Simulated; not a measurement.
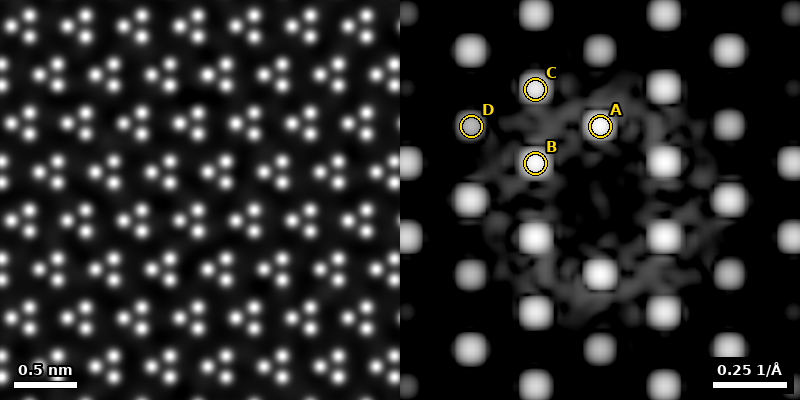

Dark-field STEM-like image of Se (P3_221, No. 154) along [001]. Simulated incoherent Z contrast: every atom adds Z^1.7 spread by a probe of 0.91 Å full width; channelling and multiple scattering are left out. The probe carries 15 % of its weight in a tail 2.5 times as wide. The speckle of an amorphous layer was added. Model: coordinates from a relaxation with DFT r2SCAN, scalar-relativistic, plane waves, PAW.

The right panel is the modulus of the image's Fourier transform on a logarithmic scale.

a = 4.505 Å, b = 4.505 Å, c = 4.992 Å, α = 90.00°, β = 90.00°, γ = 120.00°

Q: Index the marked spots and give their plane spacings (the zone axis points at the viewer; indices equivalent by symmetry, or all signs reversed, are as good).

A: (-1 1 0), d = 3.90 Å; B: (-1 0 0), d = 3.90 Å; C: (-2 1 0), d = 2.25 Å; D: (-2 0 0), d = 1.95 Å. A and B enclose 60°, and every spot obeys the zone law hu + kv + lw = 0 for [001].

Timing: the r2SCAN cell relaxation behind this (3 atoms in its input) needed 2.1 min of wall time on one thread (processor not recorded). The program was a development build.
